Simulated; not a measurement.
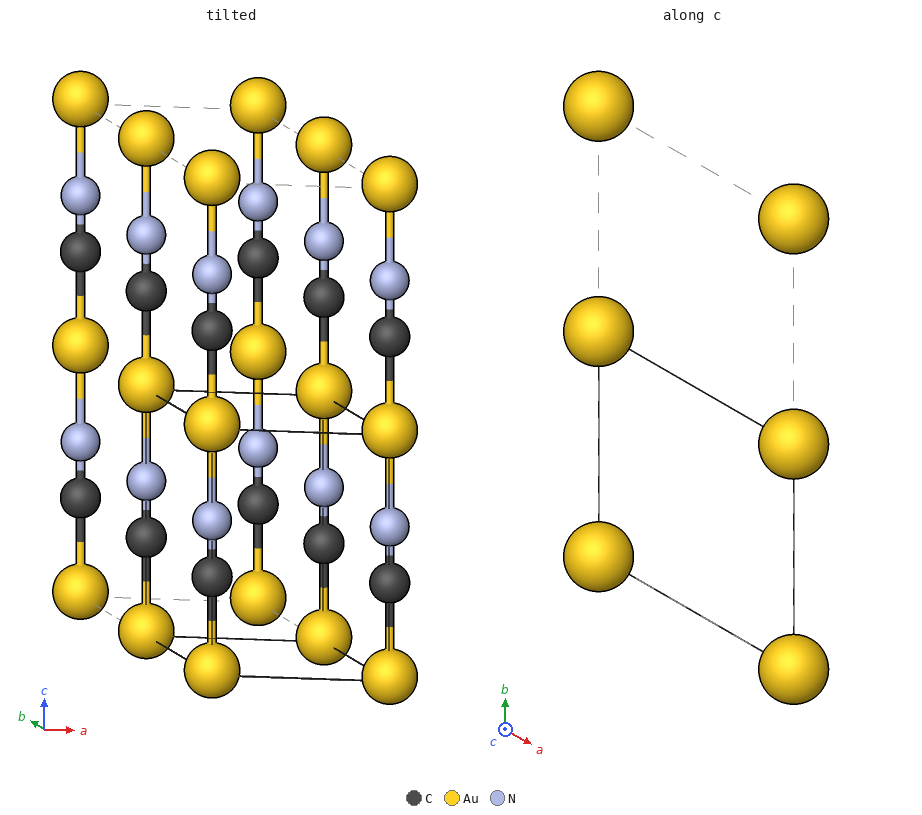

This ball-and-stick model is shown slightly off an axis and along the c axis. One simulation cell is drawn solid; the view covers 1×2×2 cells.

Input deck:
```yaml
crystal:
  lattice:
    - [3.6249640722, 0.0, 0.0]
    - [-1.8124820361, 3.1393109744, 0.0]
    - [0.0, 0.0, 5.113458]
  atoms:
    - { symbol: C, position: [0.0, 0.0, 0.39928] }
    - { symbol: Au, position: [0.0, 0.0, 0.019144] }
    - { symbol: "N", position: [0.0, 0.0, 0.627577] }
basis:
  ecutwfc: 420
kpoints:
  mp_grid: { grid: [9, 9, 6] }
hamiltonian:
  xc: pbe
  dispersion: d3bj
scf:
  occupations: { method: gaussian, width: 0.05 }
output:
  forces: true
  stress: true
  eigenvalues: true
  write_density: true
  write_potential: true
  elf: true
  volumetric_format: npy
```
Run as:
```sh
dft run input.yaml --threads 1 --pin off --max-ram 1228MiB --backend cpu --events-out ev --progress --plain --runs-dir out
```

Run with DFT PBE+D3(BJ), scalar-relativistic, plane waves, PAW and these settings: plane-wave cutoff 420 eV, Brillouin-zone sampling on a 9×9×6 mesh, Gaussian smearing of 0.05 eV, no spin polarisation.

Metal or not?

Answer. A semiconductor at this level, with a gap of 1.94 eV on the k-mesh (the true edges may lie between mesh points, so the gap can be somewhat smaller).

Under what pressure is the structure?

Answer. The computed pressure is -2.6 GPa (stretched: it would shrink). The stress isn't hydrostatic: its largest component is 5.2 GPa in size.

Starting structure: a structure listed in the Materials Project. The cell was then strained or its atoms displaced on purpose. The program was used for an electronic-structure calculation on it.

Time and hardware: the PBE+D3(BJ) single point behind this (3 atoms in its input) needed 2.4 s (wall time) on one thread (processor not recorded). The program was a development build.
